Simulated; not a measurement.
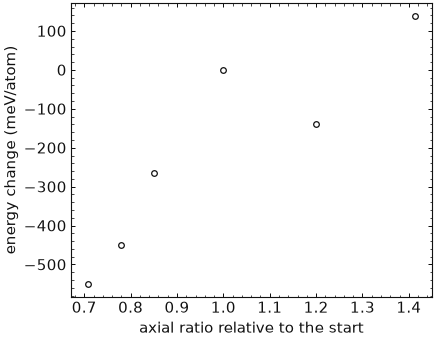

The plot gives the computed energy change against relative axial ratio.

Computed with an electronic-structure code: deformation of a crystal at fixed volume, lengths along the axis scaled against those across it, fractional coordinates fixed, by plane-wave density functional theory with PAW datasets, free energies less that of the undisturbed cell, pressure positive in compression; scalar-relativistic. Level: r2SCAN, no spin polarisation.

For which of these solids was it computed?
A. C, Fd-3m (No. 227), 5.6 Å³/atom, path tetragonal
B. AlGaAs₂, R3m (No. 160), 22.8 Å³/atom, path axial
C. W, Fm-3m (No. 225), 16.2 Å³/atom, path tetragonal

Answer. C, W: energy change from −549 meV/atom to 138 meV/atom. The others give: AlGaAs₂, energy change from 0 meV/atom to 456 meV/atom; C, energy change from 0 meV/atom to 2279 meV/atom.

For AlGaAs₂, limits of the calculation: gap closes along the scan on a mesh chosen for the insulator; reference crystal is not relaxed; the atomic fractions, and in a volume scan the shape, are frozen while scaling, which makes layered, chain and framework solids too stiff.

For C, limits of the calculation: gap closes along the scan on a mesh chosen for the insulator.

Cost: 28 of the runs behind this (r2SCAN single point) needed 0.81 s to 5 min of wall time each (median 11 s), on one thread of AMD EPYC (Zen 3) or Intel Xeon 6975P-C (Granite Rapids). Launch command: `dft run input.yaml --threads 1 --pin off --max-ram 2560MiB --backend cpu --events-out ev --progress --plain --runs-dir out`. The hosts were shared with other jobs. The program was a development build.
